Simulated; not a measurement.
Geometry relaxation, with input and output: PbO2

- system: PbO2 (6 atoms in the cell)
- method: DFT LDA, scalar-relativistic, plane waves, PAW, no spin polarisation

The structure was made by swapping elements on the sites of another compound; it need not be a known phase. It belongs to a series of runs on one base structure; here: Sn -> Pb on all its sites, cell and atoms relaxed. Figures and captions count atoms from 1; the log counts them from 0 in places.

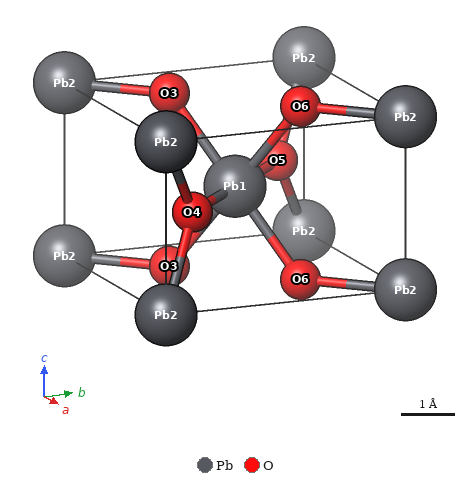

**Figure 1.** The input geometry (ball-and-stick view of the cell of the calculation, seen slightly off an axis; atoms are numbered from 1 in the order of the input). An atom can appear more than once, as a periodic image. Near neighbours in the periodic cell (some may lie outside the picture): Pb has 6 O at 2.15 to 2.16 Å; O has 3 Pb at 2.15 to 2.16 Å.

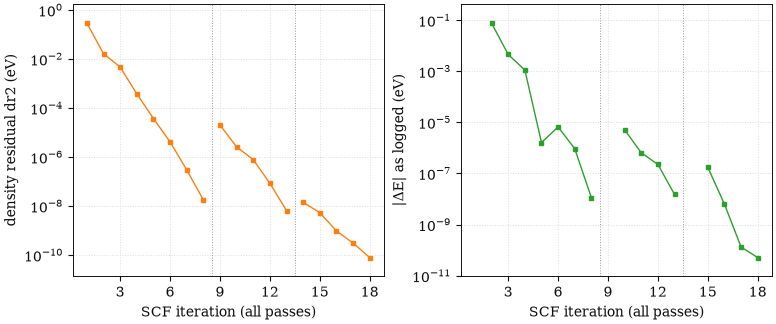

**Figure 2.** Convergence of the self-consistent field: density residual dr2 and size of the energy change against the SCF iteration. The dotted lines part the SCF passes of the relaxation: geometry steps, rejected trials and re-solves on a re-selected basis. The passes take 8, 5 and 5 iterations.

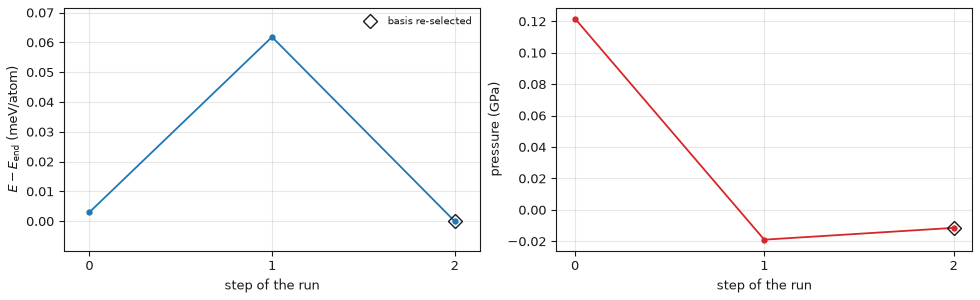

**Figure 3.** Progress of the relaxation, step by step (the first geometry is step 0 here and step 1 in the log). The atoms keep their places relative to the cell (all moves are under 0.005 Å). Cell: a 4.935 → 4.937 Å (0.0 %), b 4.937 → 4.938 Å (0.0 %), c 3.389 → 3.390 Å (0.0 %). Volume +0.1 %. The space group, which depends on the tolerance, stays P4_2/mnm (No. 136). After 1 geometry step the energy has risen by 0.1 meV per atom. Largest force component: 0.0054 eV/Å at the start, 0.0016 eV/Å at the end. The pressure goes from 0.12 to −0.01 GPa. A last SCF at the same geometry on a re-selected plane-wave basis shifts the energy by −0.1 meV per atom. (Atoms are counted from 1 in the order of the input.)

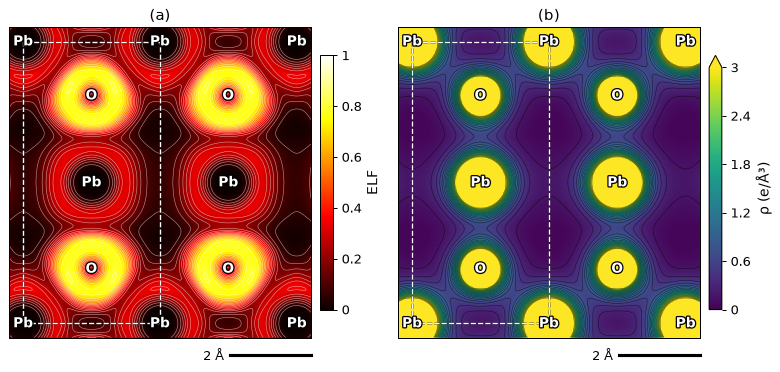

**Figure 4.** (a) ELF; (b) valence charge density (pseudo) on the (11̄0) plane of the conventional cell. Pb–O (2.16 Å): ρ at the midpoint is about 0.64 e/Å³; the ELF peaks at about 0.80 in the valence shell of O, 0.6 Å from its nucleus, and drops to about 0.25 between the two atoms (a polar contact without a shared pair, in a metal). Away from the nuclei the density in this plane falls to 0.04 e/Å³ at its lowest. In a PAW calculation such maps are meaningful between the atoms, not at the nuclei.

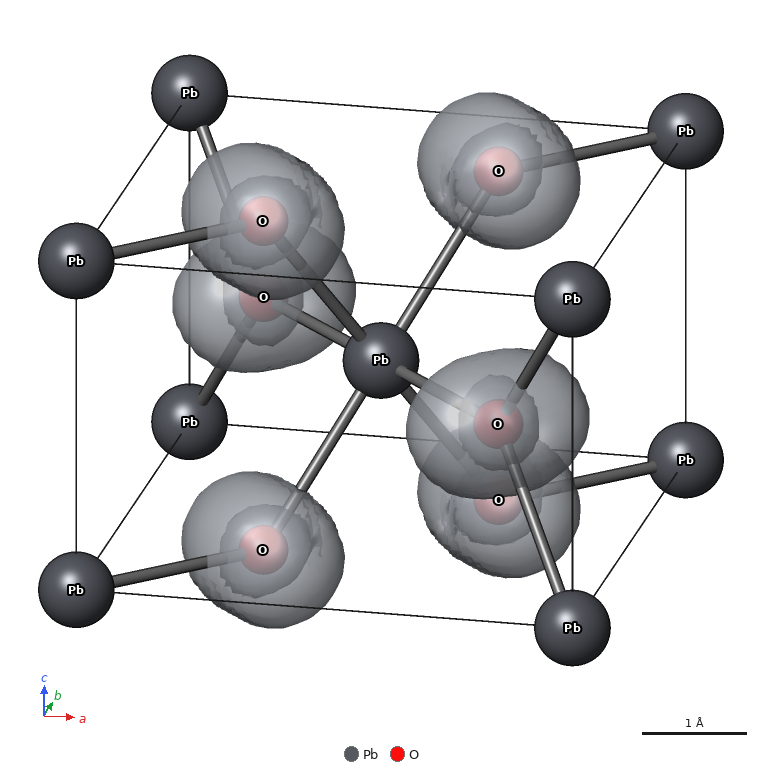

**Figure 5.** Isosurface of the electron localisation function at 0.75 (grey), seen at an oblique angle. Core shells and regions of very low density are left out. Sticks mark near contacts. The outline is the cell set on symmetry axes. Along the contacts the grid gives the following. Pb–O (2.15 Å): the ELF peaks at about 0.80 in the valence shell of O, 0.6 Å from its nucleus, and drops to about 0.25 between the two atoms; a polar contact without a shared pair, in a metal.

The input that produced these results follows, with the program's output.

### The input
```yaml
crystal:
  lattice:
    - [4.934569816, 0.0, 0.0]
    - [0.0, 4.9366452727, 0.0]
    - [0.0, 0.0, 3.3893869458]
  atoms:
    - { symbol: Pb, position: [0.5, 0.5, 0.5] }
    - { symbol: Pb, position: [0.0, 0.0, 0.0] }
    - { symbol: O, position: [0.3069575354, 0.3078986892, 0.0] }
    - { symbol: O, position: [0.8069575354, 0.1921013108, 0.5] }
    - { symbol: O, position: [0.1930424646, 0.8078986892, 0.5] }
    - { symbol: O, position: [0.6930424646, 0.6921013108, 0.0] }
basis:
  ecutwfc: 420
kpoints:
  mp_grid: { grid: [8, 8, 10] }
hamiltonian:
  xc: lda
scf:
  occupations: { method: gaussian, width: 0.1 }
output:
  forces: true
  stress: true
  eigenvalues: true
  write_density: true
  write_potential: true
  elf: true
  volumetric_format: npy
relax:
  adjacent_minimum: "off"
  f_tol: 0.01
  max_steps: 60
  cell: { stress_tol: 0.1 }
```

Launched with:
```bash
dft run input.yaml --threads 2 --pin off --max-ram 5120MiB --backend cpu --events-out ev --progress --plain --runs-dir out
```

### What the program printed
```
Engine: dft, x86_64-unknown-linux-gnu
Pseudopotentials: kind: paw
Pseudopotential: Pb, paw, valence charge 14, recommended cutoff 420 eV (normal), Pb.paw
Pseudopotential: O, paw, valence charge 6, recommended cutoff 420 eV (normal), O.paw
Functional definition: SPW92
  exchange = slater_x
  correlation = pw_c
Crystal: 6 atoms, lattice volume = 82.566 Å³
Basis set: ecut = 420 eV, 1611 PW (Γ)
Bands: 32, of which v1, the nominal top of the filled ones, is band 26 counted from 1 (25 counted from 0)
Symmetry: 8 space group operations
Space group: Pnnm (ITA 58), of the structure as read, at distance tolerance 4.4e-5 Å
k-points: 150 of 640
Non-local potential: Pb, projectors of the file, l = 0: 2, l = 1: 2, l = 2: 2, l = 3: 2
Non-local potential: O, projectors of the file, l = 0: 2, l = 1: 2, l = 2: 1
PAW form: soft (Blöchl's): semilocal exchange-correlation on the pseudo side does not see the compensation charge
PAW frozen core: Pb, regenerated for the run's functional, and the local potential with it (the file was generated under x = pbe(κ = 0.804, μ = 0.2195149727645171), c = pbe(β = 0.06672455060314922))
PAW frozen core: O, regenerated for the run's functional, and the local potential with it (the file was generated under x = pbe(κ = 0.804, μ = 0.2195149727645171), c = pbe(β = 0.06672455060314922))
PAW one-centre angular grid: Pb, 590 points (default); XC on 64 Gauss nodes
PAW one-centre angular grid: O, 110 points (default); XC on 64 Gauss nodes
Initial density: superposition of atomic densities (neutral atoms: chi_scale 0, normalization atom), corrected by the library's trained network
Initial wavefunctions: pseudopotential atomic-orbital guess
Functional: x = slater, c = lda
SCF iter   1: F=—  HF=-25420.831475 eV  |F-HF|=—  |Δ(HF+E_count)|=         —  Δρ=1.95e-2  dr2=2.88e-1  ethr=1.77e-3  ⟨swp⟩=6.4  Hψ=22565  notcnv=0  defer=8
preconditioner: auto → Kerker (q_TF=auto, 2.526 Å⁻¹)  [metal: Δε(μ)=0.063 eV  Ē_g=16.206 eV  σ=0.100 eV  W_gap=0.32  n_scr=18 (ndim 8)  ℏωp=29.5 eV  f_vac=0.049  D(μ)=0.38/eV (n_scr^D=0)]
SCF iter   2: F=—  HF=-25420.755463 eV  |F-HF|=—  |Δ(HF+E_count)|=   7.60e-2  Δρ=5.19e-3  dr2=1.62e-2  ethr=5.54e-4  ⟨swp⟩=2.5  Hψ=8460  notcnv=0  defer=257
SCF iter   3: F=—  HF=-25420.750944 eV  |F-HF|=—  |Δ(HF+E_count)|=   4.52e-3  Δρ=2.51e-3  dr2=4.68e-3  ethr=3.12e-5  ⟨swp⟩=2.5  Hψ=7543  notcnv=0  defer=257
SCF iter   4: F=—  HF=-25420.749833 eV  |F-HF|=—  |Δ(HF+E_count)|=   1.11e-3  Δρ=6.41e-4  dr2=3.74e-4  ethr=8.99e-6  ⟨swp⟩=2.4  Hψ=8405  notcnv=0  defer=257
SCF iter   5: F=—  HF=-25420.749834 eV  |F-HF|=—  |Δ(HF+E_count)|=   1.62e-6  Δρ=1.68e-4  dr2=3.67e-5  ethr=7.19e-7  ⟨swp⟩=1.8  Hψ=5995  notcnv=0  defer=257
SCF iter   6: F=—  HF=-25420.749828 eV  |F-HF|=—  |Δ(HF+E_count)|=   6.61e-6  Δρ=5.99e-5  dr2=4.13e-6  ethr=7.05e-8  ⟨swp⟩=2.0  Hψ=6511  notcnv=0  defer=257
SCF iter   7: F=—  HF=-25420.749827 eV  |F-HF|=—  |Δ(HF+E_count)|=   9.23e-7  Δρ=1.96e-5  dr2=2.96e-7  ethr=7.94e-9  ⟨swp⟩=2.4  Hψ=8880  notcnv=0  defer=257
SCF iter   8: F=-25420.749827 eV  HF=-25420.749827 eV  |F-HF|=9.24e-10  |Δ(HF+E_count)|=   1.12e-8  Δρ=5.21e-6  dr2=1.77e-8  ethr=1.92e-10  ⟨swp⟩=17.3  Hψ=42027  notcnv=0
SCF 1 converged in 8 iterations: F = -25420.749827 eV  dr2 = 1.77e-8
  greatest PAW one-centre occupation: 0.989 electrons in one spin orbital (limit 2), on the Pb atom at site 1 (counted from 0), in its partial waves of l = 2
relax step   1: F+E_penalty+E_count = -25420.74982693 eV  Δ(F+E_penalty+E_count) = +0.000e0 eV  max|allowed force component| = 5.403e-3 eV/Å  Δτ_max = 0.0000 Å  P = +0.122 GPa  Ω = 82.566 Å³  (8 SCF iters, dr2 threshold 1.00e-7 eV, accepted)
Crystal: 6 atoms, lattice volume = 82.638 Å³
Basis set: ecut = 420 eV, 1615 PW (Γ)
Initial density: handed on by an earlier stage of this run
Initial wavefunctions: those handed on with the density
iter 1 solved again at ethr=4.22e-8 eV; its pass at ethr=3.10e-3 eV (dr2=2.19e-5 eV) is discarded
SCF iter   1: F=—  HF=-25420.749480 eV  |F-HF|=—  |Δ(HF+E_count)|=         —  Δρ=1.82e-4  dr2=2.01e-5  ethr=4.22e-8  ⟨swp⟩=2.9  Hψ=26046  notcnv=0
preconditioner: auto → Kerker (q_TF=auto, 2.526 Å⁻¹)  [metal: Δε(μ)=0.021 eV  Ē_g=16.245 eV  σ=0.100 eV  W_gap=0.12  n_scr=18 (ndim 8)  ℏωp=29.5 eV  f_vac=0.037  D(μ)=0.36/eV (n_scr^D=0)]
SCF iter   2: F=—  HF=-25420.749475 eV  |F-HF|=—  |Δ(HF+E_count)|=   5.07e-6  Δρ=6.97e-5  dr2=2.57e-6  ethr=3.87e-8  ⟨swp⟩=2.0  Hψ=6296  notcnv=0
SCF iter   3: F=—  HF=-25420.749474 eV  |F-HF|=—  |Δ(HF+E_count)|=   6.41e-7  Δρ=2.99e-5  dr2=7.77e-7  ethr=4.95e-9  ⟨swp⟩=2.2  Hψ=7005  notcnv=0
SCF iter   4: F=—  HF=-25420.749474 eV  |F-HF|=—  |Δ(HF+E_count)|=   2.24e-7  Δρ=8.45e-6  dr2=8.36e-8  ethr=1.49e-9  ⟨swp⟩=2.6  Hψ=8896  notcnv=0
SCF iter   5: F=-25420.749474 eV  HF=-25420.749474 eV  |F-HF|=1.91e-9  |Δ(HF+E_count)|=   1.50e-8  Δρ=2.34e-6  dr2=6.47e-9  ethr=1.05e-10  ⟨swp⟩=11.7  Hψ=36651  notcnv=0
SCF 2 converged in 5 iterations: F = -25420.749474 eV  dr2 = 6.47e-9
  greatest PAW one-centre occupation: 0.989 electrons in one spin orbital (limit 2), on the Pb atom at site 0 (counted from 0), in its partial waves of l = 2
relax step   2: F+E_penalty+E_count = -25420.74947371 eV  Δ(F+E_penalty+E_count) = +3.532e-4 eV  max|allowed force component| = 1.569e-3 eV/Å  Δτ_max = 0.0005 Å  P = -0.019 GPa  Ω = 82.638 Å³  energy of the carried Pulay correction = -3.783e-4 eV  (5 SCF iters, dr2 threshold 5.44e-8 eV, accepted)
Initial wavefunctions: pseudopotential atomic-orbital guess (no wavefunctions were taken with the density)
iter 1 solved again at ethr=6.69e-8 eV; its pass at ethr=3.10e-3 eV (dr2=3.48e-5 eV) is discarded
SCF iter   1: F=—  HF=-25420.749845 eV  |F-HF|=—  |Δ(HF+E_count)|=         —  Δρ=1.02e-5  dr2=1.40e-8  ethr=6.69e-8  ⟨swp⟩=4.2  Hψ=37306  notcnv=0
SCF iter   2: F=—  HF=-25420.749845 eV  |F-HF|=—  |Δ(HF+E_count)|=   1.72e-7  Δρ=5.40e-6  dr2=5.31e-9  ethr=2.68e-11  ⟨swp⟩=3.9  Hψ=12441  notcnv=0
SCF iter   3: F=—  HF=-25420.749845 eV  |F-HF|=—  |Δ(HF+E_count)|=   6.21e-9  Δρ=7.80e-7  dr2=9.54e-10  ethr=1.02e-11  ⟨swp⟩=2.0  Hψ=7647  notcnv=0
SCF iter   4: F=—  HF=-25420.749845 eV  |F-HF|=—  |Δ(HF+E_count)|=  1.31e-10  Δρ=6.25e-7  dr2=3.06e-10  ethr=1.83e-12  ⟨swp⟩=2.9  Hψ=8631  notcnv=0
SCF iter   5: F=-25420.749845 eV  HF=-25420.749845 eV  |F-HF|=4.00e-11  |Δ(HF+E_count)|=  5.09e-11  Δρ=2.92e-7  dr2=7.82e-11  ethr=1.00e-12  ⟨swp⟩=10.2  Hψ=30612  notcnv=0
SCF 3 converged in 5 iterations: F = -25420.749845 eV  dr2 = 7.82e-11
relax step   3: F+E_penalty+E_count = -25420.74984525 eV  Δ(F+E_penalty+E_count) = -3.715e-4 eV  max|allowed force component| = 1.584e-3 eV/Å  Δτ_max = 0.0000 Å  P = -0.011 GPa  Ω = 82.638 Å³  stress off target by 2.00e-2 GPa  SCF on the basis re-selected at this cell (its energy is not comparable with the rows above)  (5 SCF iters)
basis re-selected at this cell: Δ(F+E_penalty+E_count) = -3.715e-4 eV, ΔP = +0.008 GPa vs the last step (what re-selecting the basis moved, of the pressure what is left beyond the Pulay correction that the steps carried, after the strain that the cell walked since its last selection, with what the two solves' SCF thresholds leave and, on support functions, any second-order correction that the steps lacked; it is no measure of the basis error at this ecutwfc). This SCF's stress stands 2.00e-2 GPa from its target on what of the cell is left free (relax.cell.stress_tol is 1.00e-1 GPa) and its largest allowed force component is 1.58e-3 eV/Å (relax.f_tol is 1.00e-2 eV/Å): within both
SCF converged after 5 iterations
Free energy (F): -25420.749845 eV
Harris-Foulkes:  -25420.749845 eV  (|F-HF|=4.00e-11)
Internal energy: -25420.748066 eV  (E = F + TS)
E sigma→0 (E₀):  -25420.748956 eV
Entropy (-TS):   -0.001779 eV (-0.297 meV/atom)
Fermi energy:    7.972445 eV
--- Per-component energies (eV) ---
  E_band       = -83.393665
  E_kinetic    = 1280.425807
  E_local      = -3384.170594  (includes V_loc(G=0)·N_el)
  E_nonlocal   = 919.513197
  E_hartree    = 1294.251405
  E_xc         = -718.445718
  E_vxc        = -628.860225  (∫ρ·V_xc dr)
  E_paw        = -20818.009384  (= ΣΔE_a)
  E_vpaw       = -858.814932  (= ΣTr[D̂ρ^β])
  E_aug_tail   = 0.009868  (compensation charges beyond the density's cutoff)
  E_ewald      = -3994.554905
  E_core_change = 0.232259  (= ΣΔE_core)
  E_smearing   = -0.001779  (= −TS)
  E_closure    = 0.000000  (closes the sum)
  Σ components = -25420.749845   (vs F -25420.749845, Δ=0.00e0)
--- Forces (eV/Å), atoms counted from 1 ---
  atom   1  Pb     0.00000000     0.00000000     0.00000000
  atom   2  Pb     0.00000000    -0.00000000    -0.00000000
  atom   3  O      0.00098169     0.00158389    -0.00000000
  atom   4  O      0.00098169    -0.00158389    -0.00000000
  atom   5  O     -0.00098169     0.00158389     0.00000000
  atom   6  O     -0.00098169    -0.00158389     0.00000000
  max |Σ_I F_I| component: 1.73e-18 eV/Å
--- Stress (GPa, compression-positive) ---
       -0.018194      -0.000000       0.000000
       -0.000000      -0.020017       0.000000
        0.000000       0.000000       0.003949
  P = ⅓ Tr σ = -0.0114 GPa (-0.114 kbar)
--- Band table (eV; the first three rows and the last of 150) ---
  k-point 0: bands = ["-10.3060", "-10.1611", "-8.3430", "-8.3414", "-7.5634", "-7.3210", "-7.2903", "-7.2899", "-7.0827", "-6.9471", "-6.9093", "-6.8962", "-6.8959", "-4.6348", "-0.2636", "4.4160", "4.4990", "4.5126", "5.7605", "6.0972", "6.2000", "7.3065", "7.3068", "7.3184", "7.3383", "7.3395", "8.0199", "12.2559", "13.6945", "13.6990", "17.3914", "17.7889"]
  k-point 1: bands = ["-10.2236", "-10.1032", "-8.6092", "-8.6080", "-7.5417", "-7.2900", "-7.0752", "-7.0284", "-7.0283", "-6.9439", "-6.9103", "-6.8460", "-6.8458", "-4.7126", "-0.3321", "4.4126", "4.5805", "4.5933", "4.8697", "5.8026", "6.6318", "6.9255", "6.9275", "7.4044", "7.4047", "7.9491", "7.9837", "12.3417", "14.0743", "14.0787", "16.6939", "18.4823"]
  k-point 2: bands = ["-9.9986", "-9.9447", "-9.0330", "-9.0322", "-7.4720", "-7.2058", "-7.0541", "-6.9885", "-6.9883", "-6.9331", "-6.9139", "-6.3351", "-6.3349", "-4.9599", "-0.4623", "3.5265", "4.4275", "4.7886", "4.7984", "5.9283", "6.2267", "6.2311", "6.3774", "7.3836", "7.3855", "7.7507", "9.1907", "12.4900", "14.9876", "14.9911", "16.0748", "18.9004"]
  k-point 149: bands = ["-9.7222", "-9.7222", "-9.3755", "-9.3755", "-7.0895", "-7.0895", "-6.9460", "-6.9460", "-6.8914", "-6.8914", "-6.4657", "-6.4657", "-5.2217", "-5.2217", "-0.2073", "-0.2073", "3.8106", "3.8106", "5.9099", "5.9099", "6.0826", "6.0826", "7.2314", "7.2314", "7.3942", "7.3942", "10.8431", "10.8431", "16.1442", "16.1442", "17.7154", "17.7154"]
--- Relaxed structure (2 steps of the walk, 2 accepted, 1 SCFs on fresh bases) ---
  F+E_penalty+E_count = -25420.74984525 eV   max|allowed force component| = 1.584e-3 eV/Å   (the final SCF, on the basis selected at the relaxed cell)
  cell:  # Å, volume = 82.6383 Å³
    - [4.936638004881928, -1.3095042428744618e-33, 9.275655053694104e-34]
    - [-1.3100550141586658e-33, 4.938468040502354, 1.2426422270660246e-19]
    - [6.371129667837817e-34, 8.531695331663695e-20, 3.3896724090046746]
  atoms:
    - { symbol: Pb, position: [0.5, 0.5000000000000001, 0.5000000000000001] }
    - { symbol: Pb, position: [-3.6619273577812e-21, -7.314924298279667e-36, -4.7351973852129204e-36] }
    - { symbol: O, position: [0.30686814380882316, 0.3078525263815538, -3.732358225909954e-21] }
    - { symbol: O, position: [0.8068681438088233, 0.19214747361844636, 0.5000000000000001] }
    - { symbol: O, position: [0.1931318561911768, 0.8078525263815539, 0.5000000000000001] }
    - { symbol: O, position: [0.6931318561911768, 0.6921474736184465, 3.732358225909945e-21] }
```

### Trajectory as extended XYZ (Å, eV, eV/Å), 3 frames, from step=1 to step=3
```
6
Lattice="4.9346 0.0000 0.0000 0.0000 4.9366 0.0000 0.0000 0.0000 3.3894" Properties=species:S:1:pos:R:3:forces:R:3 step=1 energy=-25420.74983 pressure_GPa=0.12
Pb    2.4673    2.4683    1.6947    0.0000   0.0000   0.0000
Pb    0.0000    0.0000    0.0000    0.0000   0.0000   0.0000
O     1.5147    1.5200    0.0000   -0.0054  -0.0048   0.0000
O     3.9820    0.9483    1.6947   -0.0054   0.0048   0.0000
O     0.9526    3.9883    1.6947    0.0054  -0.0048   0.0000
O     3.4199    3.4167    0.0000    0.0054   0.0048   0.0000
6
Lattice="4.9366 0.0000 0.0000 0.0000 4.9385 0.0000 0.0000 0.0000 3.3897" Properties=species:S:1:pos:R:3:forces:R:3 step=2 energy=-25420.74947 pressure_GPa=-0.02
Pb    2.4683    2.4692    1.6948    0.0000   0.0000   0.0000
Pb    0.0000    0.0000    0.0000    0.0000   0.0000   0.0000
O     1.5149    1.5203    0.0000    0.0010   0.0016   0.0000
O     3.9832    0.9489    1.6948    0.0010  -0.0016   0.0000
O     0.9534    3.9896    1.6948   -0.0010   0.0016   0.0000
O     3.4217    3.4181    0.0000   -0.0010  -0.0016   0.0000
6
Lattice="4.9366 0.0000 0.0000 0.0000 4.9385 0.0000 0.0000 0.0000 3.3897" Properties=species:S:1:pos:R:3:forces:R:3 step=3 energy=-25420.74984 pressure_GPa=-0.01
Pb    2.4683    2.4692    1.6948    0.0000   0.0000   0.0000
Pb    0.0000    0.0000    0.0000    0.0000   0.0000   0.0000
O     1.5149    1.5203    0.0000    0.0010   0.0016   0.0000
O     3.9832    0.9489    1.6948    0.0010  -0.0016   0.0000
O     0.9534    3.9896    1.6948   -0.0010   0.0016   0.0000
O     3.4217    3.4181    0.0000   -0.0010  -0.0016   0.0000
```

### Key numbers

- outcome: converged
- space group (tolerance 0.01 Å): P4₂/mnm (136)
- electrons treated: 52
- free energy: −25420.7498 eV
- Fermi energy: 7.972 eV
- gap on the k-point mesh: none (metallic)
- pressure: −0.01 GPa
- final volume: 82.64 Å³
- largest force (length of the vector) at the end: 0.002 eV/Å
- final cell: a = 4.937 Å, b = 4.938 Å, c = 3.390 Å, α = 90.00°, β = 90.00°, γ = 90.00°
- hardware: 2 threads of AMD EPYC (Zen 3), 189 GiB of memory available, shared host
- wall time: 1.8 min (CPU time 2.8 min)
- peak memory: 0.6 GiB

Spin–orbit coupling is left out, which matters for Pb.
